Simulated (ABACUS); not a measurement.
**Energy of TmB$_{2}$ along an even scaling of the cell**

System: TmB$_{2}$ (3 atoms in the cell).
Method: Kohn-Sham DFT of a periodic cell, PBE, PseudoDojo NC SR 0.4.1 PBE standard, lanthanides 3+ (f in core), spin-polarised (ABACUS 3.10.1).

The 7 runs differ only in the geometry, by an even scaling of the cell at fixed fractional positions. The structure derives from an entry of the Crystallography Open Database.

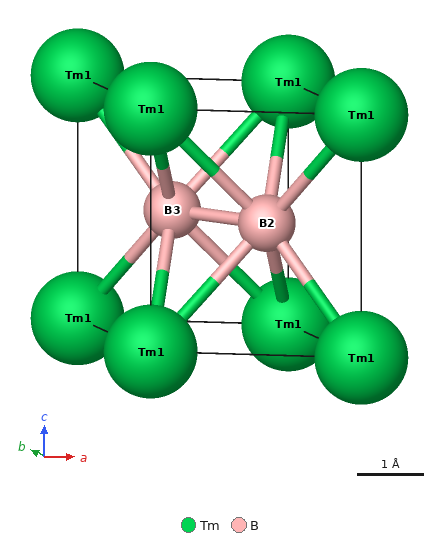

Figure 1. The structure of run 4 (ball-and-stick view of the cell of the calculation, seen slightly off an axis; atoms are numbered from 1 in the order of the input).

### Input file of run 4
```
INPUT_PARAMETERS
suffix              TmB2
calculation         scf
basis_type          pw
pseudo_dir          ./
symmetry            1
dft_functional      pbe
ecutwfc             76
pseudo_rcut         10
nspin               2
nbands              13
ks_solver           dav
smearing_method     fd
smearing_sigma      0.00367493
scf_thr             1e-08
scf_nmax            100
mixing_type         broyden
mixing_beta         0.4
cal_force           1
cal_stress          1
kpar                4
```

### File STRU of run 4
```
ATOMIC_SPECIES
Tm 168.9342 Tm.upf
B 10.8100 B.upf

LATTICE_CONSTANT
1.8897261246

LATTICE_VECTORS
3.2573000000 0.0000000000 0.0000000000
-1.6286500000 2.8209045477 0.0000000000
0.0000000000 0.0000000000 3.7473000000

ATOMIC_POSITIONS
Direct

Tm
0.0
1
0.0000000000 0.0000000000 0.0000000000 1 1 1 mag 0

B
0.0
2
0.6666666667 0.3333333333 0.5000000000 1 1 1 mag 0
0.3333333333 0.6666666667 0.5000000000 1 1 1 mag 0
```

### File KPT of run 4
```
K_POINTS
0
Gamma
9 9 7 0 0 0
```

Command:
```bash
OMP_NUM_THREADS=1 mpirun -np 4 abacus > log
```

Run 5 differs from it as follows:
```diff
-3.2573000000 0.0000000000 0.0000000000
--1.6286500000 2.8209045477 0.0000000000
-0.0000000000 0.0000000000 3.7473000000
+3.2788721519 0.0000000000 0.0000000000
+-1.6394360759 2.8395865792 0.0000000000
+0.0000000000 0.0000000000 3.7721172795
```

### Results, with one run withheld

```tsv
run	volume per atom (Å³)	free energy per atom, from the lowest run given (meV)	pressure (GPa)
1	10.789	25.88	12.42
2	11.018	11.31	7.93
3	11.248	2.87	3.86
4	11.477	0.00	0.16
5	11.707	?	?
6	11.936	8.92	−6.24
7	12.166	19.83	−9.00
```

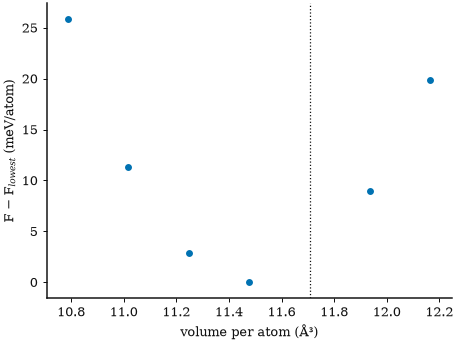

Figure 2. Free energy per atom of the runs given; the dotted line marks run 5.

Estimate the energy of run 5 from the others.

A cubic polynomial in V^(−2/3) (the Birch–Murnaghan form), fitted to the 6 runs given, misses them by at most 0.01 meV per atom. With x = V^(−2/3) − 0.19717 Å⁻², it reads F = 0.21356 + 563.79 x + 3.6639e+05 x² − 30236 x³ (meV per atom). At run 5 it gives 2.19 meV per atom, and the run itself gives 2.17. The slope of the fit gives a pressure −dF/dV of −3.17 GPa there, and the run prints −3.19 GPa. The fit has its minimum at 11.489 Å³ per atom, where V d²F/dV² gives 175 GPa. Cell shape and fractional positions are held, so this is the stiffness under even scaling; the relaxed bulk modulus wasn't computed.

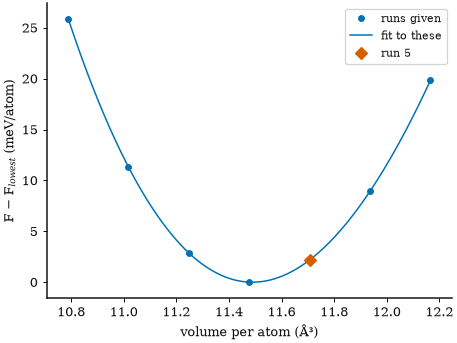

Figure 3. The fit and the withheld run.

### Some lines of the output (run 5)
```
[...]
 E_Fermi        0.9148482059         12.4471484049
 E_Fermi        0.9032562406         12.2894316263
 E_Fermi        0.9013494942         12.2634890105
 E_Fermi        0.9012581984         12.2622468670
 E_Fermi        0.9023575546         12.2772043759
 E_Fermi        0.9025805859         12.2802388730
 E_Fermi        0.9024821599         12.2788997180
 E_Fermi        0.9024594329         12.2785905020
 E_KS(sigma->0) -103.6265794668      -1409.9119449988
 E_Fermi        0.9024691835         12.2787231650
 final etot is -1409.9163473 eV
 EFERMI = 12.278723165 eV
 TOTAL-PRESSURE: -31.925036 KBAR
 !FINAL_ETOT_IS -1409.9163472628499676 eV
```

Notes: Points of doubt noted for this run: f electrons in core.

Run times: 7 timed runs behind this (PBE equation of state; inputs of 3 atoms) took 6.8 to 7.8 s of wall time each (median 7 s), on 4 MPI ranks of AMD EPYC 9R45 (Zen 5). The hosts were shared, so the times are rough.
